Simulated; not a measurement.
A series of calculations on LiMg$_{8}$O$_{8}$

Part 1: Relaxation

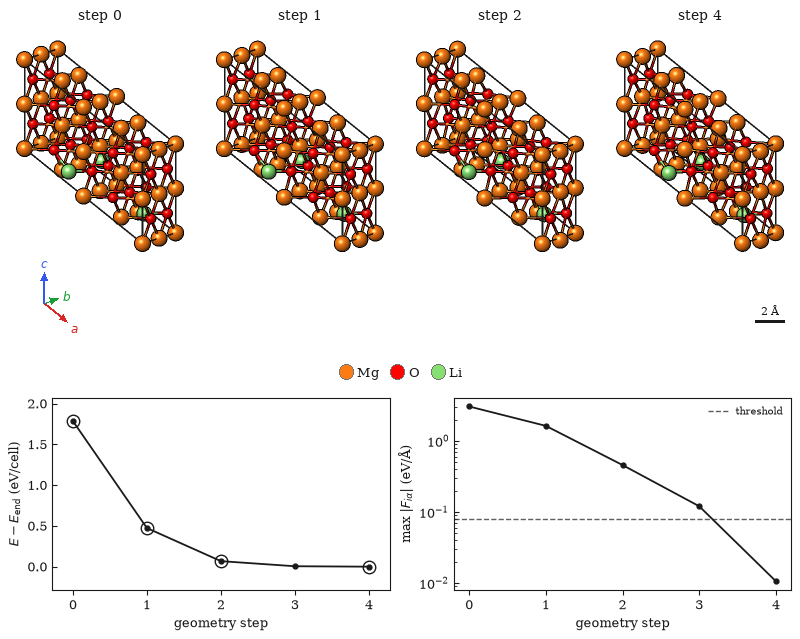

Frames of a relaxation of a defect cell of composition LiMg₈O₈ (cell charge +1), marked on the history of the run. Style: ball-and-stick. Shown: the conventional cell (2 times the calculation's cell) (origin shifted), slightly off an axis. Lengths and directions refer to the drawn axes.

It is an interstitial Li in Fm-3m MgO. The run prepares the start of a later molecular dynamics calculation, from a guessed geometry.

Level of theory: DFT PBE-D3(BJ), scalar-relativistic, plane waves, PAW. Settings: plane-wave cutoff 420 eV; k-point mesh 2 × 2 × 2; occupations fermi dirac; smearing width 0.02 eV; no spin polarisation; atoms relaxed in a fixed cell; force threshold 0.08 eV/Å; at most 25 steps.

Question: What happens along the run?

Answer: Over 4 geometry steps the energy falls by 1.786 eV per cell of the calculation. The largest force component goes from 3.1 to 0.011 eV/Å. The atom that moves furthest is a Mg atom (0.19 Å along [1 0 3]). By element the largest moves are Mg 0.19 Å, Li 0.10 Å, O 0.05 Å. The lattice vectors keep their values. Near-neighbour distances that change, for instance: Mg–Mg 3.109 → 2.806 Å, Li–Mg 1.824 → 2.090 Å, Li–Mg 1.897 → 2.090 Å, Li–O 1.986 → 1.859 Å. Bond angles that change, for instance: O–Mg–O 180.0° → 171.4°, O–Mg–O 90.0° → 83.1°, Mg–O–Mg 90.0° → 84.4°. From step 0 to 1: a Mg atom moves most (0.10 Å), energy −1.312 eV per cell of the calculation. From step 1 to 2: a Mg atom moves most (0.09 Å), energy −0.406 eV per cell of the calculation. From step 2 to 4: the Li atom moves most (0.06 Å), energy −67.8 meV per cell of the calculation.

| step | E − E(0), meV/atom | largest force component, eV/Å |
| --- | --- | --- |
| 0 | 0.00 | 3.0623 |
| 1 | -77.18 | 1.6347 |
| 2 | -101.07 | 0.4594 |
| 3 | -104.75 | 0.1209 |
| 4 | -105.06 | 0.0106 |

Limits of the set-up: the program's low-accuracy preset was used; the periodic images lie only 6.2 Å apart, so the values are limited by the cell's size; the cell is charged, on a uniform background, and energies carry no finite-size correction.

Part 2: Dynamics

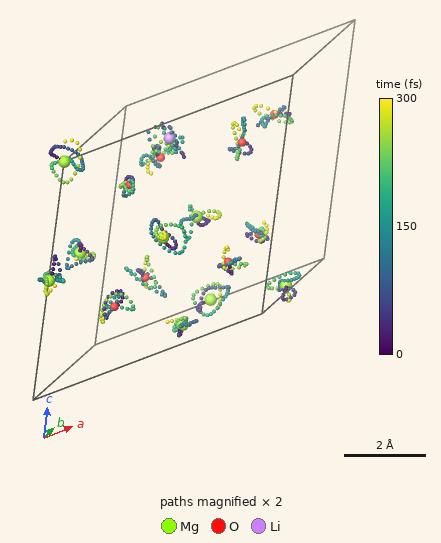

A Born-Oppenheimer molecular dynamics run of MgO with an interstitial Li (17 atoms in the cell, charge +1), 300 fs long. Dots mark each atom's position at evenly spaced times, coloured by time; spheres stand at the starting positions. The excursions are magnified 2 times. Seen slightly off an axis in the reduced simulation cell.

These are results of an electronic-structure code, DFT PBE-D3(BJ), scalar-relativistic, plane waves, PAW, not measurements. Settings: plane-wave cutoff 420 eV; k-point mesh 2 × 2 × 2; Fermi-Dirac smearing 0.02 eV; low-accuracy preset; Langevin thermostat (NVT); set temperature 900 K; time step 1 fs; friction 0.005 per fs.

Question: Describe the motion.

Answer: Root-mean-square distances from the starting positions over the second half, with the common drift of all atoms taken out: Mg 0.18 Å, Li 0.18 Å, O 0.18 Å. That is small against the typical shortest distance between atoms in the first frame, about 2.1 Å: the atoms vibrate about their sites and the arrangement holds. Over the second half the temperature averages 772 K (spread ±126 K). The potential energy in the second half lies on average 101 meV per atom above the first frame.

Limits of the set-up: the program's low-accuracy preset was used; the periodic images lie only 6.2 Å apart, so the values are limited by the cell's size; the cell is charged, on a uniform background, and energies carry no finite-size correction.

Cost: 10 min on 1 thread of Intel(R) Xeon(R) Platinum 8559C (Emerald Rapids) (shared host), peak memory 0.56 GiB.

Part 3: Energy conservation

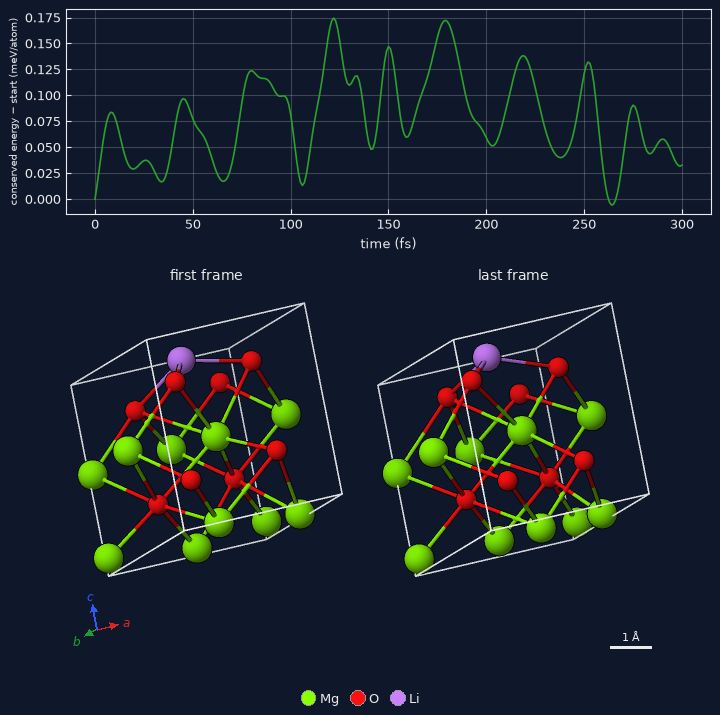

First-principles dynamics of MgO with an interstitial Li (17 atoms in the cell, charge +1), 300 fs long. It starts from the last geometry of an earlier run, with fresh velocities. The picture is a ball-and-stick view of the reduced simulation cell, seen from a free direction. Bonds to atoms that aren't drawn are left out. Lengths and directions refer to the drawn axes.

Theory: DFT PBE-D3(BJ), scalar-relativistic, plane waves, PAW. Set-up: plane-wave cutoff 420 eV; k-point mesh 2 × 2 × 2; Fermi-Dirac smearing 0.02 eV; low-accuracy preset; Nosé-Hoover thermostat (NVT); set temperature 1260 K; time step 1 fs; thermostat time 50.0 fs.

Is this trajectory numerically sound?

The conserved quantity stays between −0.0056 and 0.17 meV per atom of its start. A straight-line fit has a slope that amounts to +0.011 meV per atom over 300 fs (under 0.1 % of the mean kinetic energy), and the ripple about it is 0.1 % of the kinetic energy's fluctuation. With a drift under 2 % and a ripple under 7 %, the integration is accurate. The mean temperature in the second half is 1275 K (standard deviation 259 K). The potential energy is still drifting at the end, so the run hasn't reached equilibrium. The potential energy in the second half lies on average 52.1 meV per atom above the first frame.

Limits of the set-up: the program's low-accuracy preset was used; the periodic images lie only 6.2 Å apart, so the values are limited by the cell's size; the cell is charged, on a uniform background, and energies carry no finite-size correction.

The run took 9.2 min on 1 thread of Intel(R) Xeon(R) Platinum 8559C (Emerald Rapids), on a shared host, peak memory 0.57 GiB.
